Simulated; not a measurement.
TaNi2

Input

```
crystal:
  lattice:
    - [-1.577, 1.577, 3.9525]
    - [1.577, -1.577, 3.9525]
    - [1.577, 1.577, -3.9525]
  atoms:
    - { symbol: Ta, position: [0.0, 0.0, 0.0] }
    - { symbol: Ni, position: [0.333, 0.333, 0.0] }
    - { symbol: Ni, position: [0.667, 0.667, 0.0] }
basis:
  ecutwfc: 420
kpoints:
  mp_grid: { grid: [18, 18, 18] }
hamiltonian:
  xc: pbe
scf:
  occupations: { method: gaussian, width: 0.1 }
output:
  forces: true
  stress: true
  eigenvalues: true
  populations: true
  write_density: true
  write_potential: true
  elf: true
  volumetric_format: npy
```

Launched as:

```sh
dft run input.yaml --threads 1 --pin off --max-ram 2560MiB --backend cpu --events-out ev --progress --plain --runs-dir out
```

Below, planes, directions and counts refer to the conventional cell (a = 3.15 Å, b = 3.15 Å, c = 7.91 Å, α = 90.00°, β = 90.00°, γ = 90.00°).

Space group I4/mmm; computed pressure about 3 GPa in this cell; computed without spin polarisation.

All numbers below come from DFT PBE, scalar-relativistic, plane waves, PAW.

What can the converged valence pseudo-density and electron localisation function tell about the bonding?

Ni–Ni (2.59 Å): the density is about 0.28 e/Å³ at the midpoint; the ELF is about 0.25 at the midpoint; no localised pair shows between them.
Ta–Ni (2.59 Å): ρ at the midpoint is about 0.36 e/Å³; the ELF is about 0.30 at the midpoint; no localised pair shows between them.
Ta–Ni (2.63 Å): ρ is about 0.35 e/Å³ halfway; the ELF is about 0.30 at the midpoint.
Ni–Ni (2.64 Å): ρ at the midpoint is about 0.3 e/Å³; the ELF is about 0.30 at the midpoint.

Metal or insulator at this level of theory?

It has no gap at the Fermi level in this calculation.

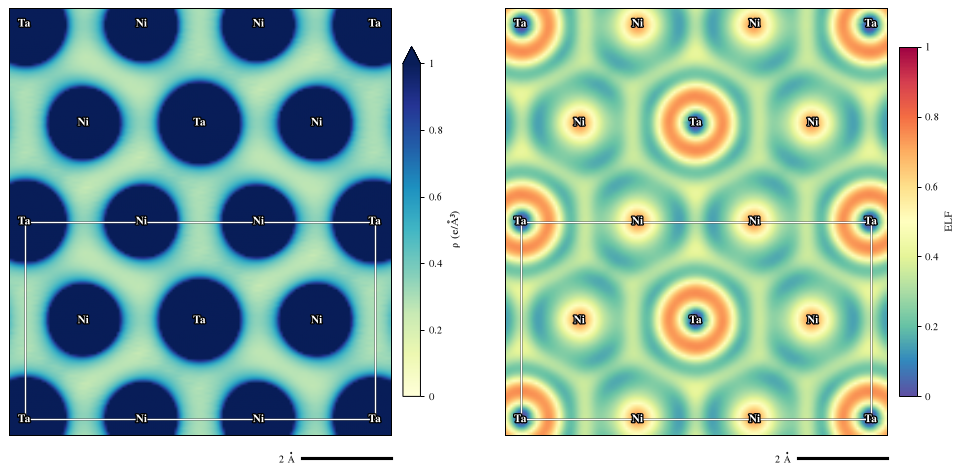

Computed valence pseudo-density and electron localisation function on the (11̄0) plane of the conventional cell, in this order. 

The density is the valence pseudo-density of a PAW calculation; it isn't the true density close to the nuclei.

The PBE single point behind this (3 atoms in its input) took 15 s of wall time on one thread of AMD EPYC 9R45 (Zen 5). The host was shared, and the program was a development build.
